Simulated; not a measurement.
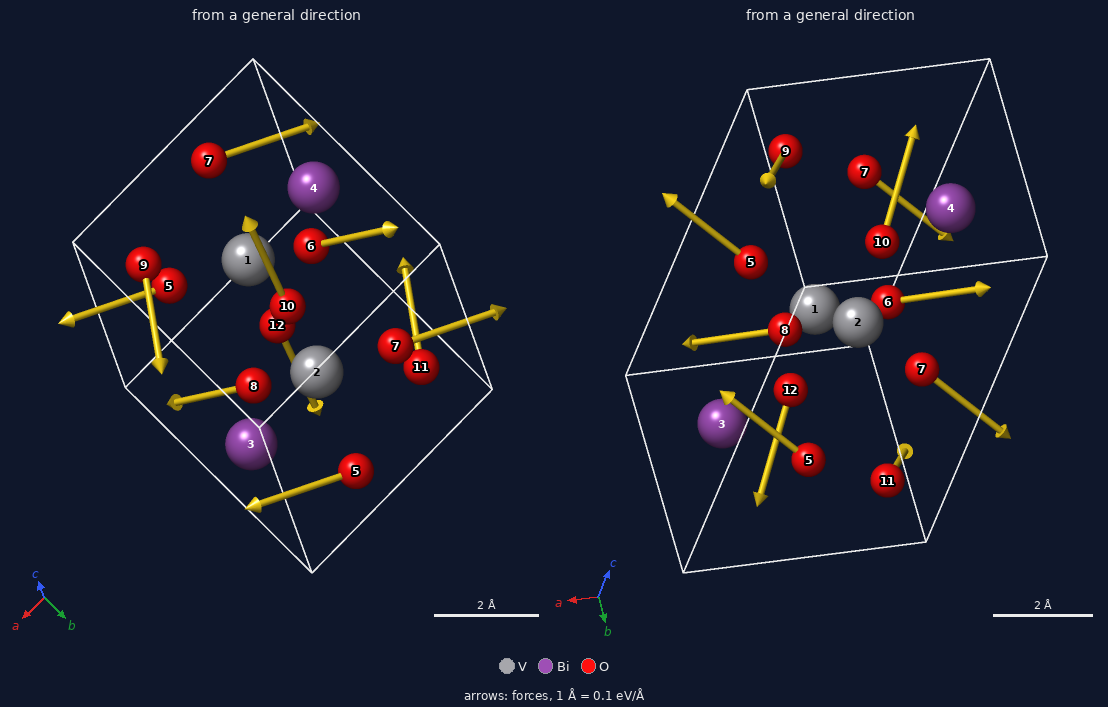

Spheres-only drawing of the structure, looking from two general directions. Thin lines show the cell (the run's own, in a reduced setting), with boundary atoms drawn in all their periodic places. The arrows are the computed forces on the atoms.

System: VBiO₄. Electronic-structure method: unnamed code, DFT, PBE, plane waves, PAW. Parameters: a 420 eV plane-wave basis, k-points about 0.22 Å⁻¹ apart, Fermi-Dirac smearing of 0.02 eV, no spin polarisation.

**Is the structure at a minimum of the energy?**

No. The atoms still feel forces of up to about 0.22 eV/Å, far above a usual threshold of 0.01 to 0.03 eV/Å.

The structure was taken from a measured structure from the Crystallography Open Database. Earlier steps of the study may have refined or changed the cell and positions. The program was used for an electronic-structure calculation on it.

Cost: the PBE band structure behind this (12 atoms in its input) needed 30 s (wall time) on 4 threads of AMD EPYC 7R43 (Zen 3), with a peak memory of 1.2 GiB. The host was shared, so the time is rough. The program was a development build.
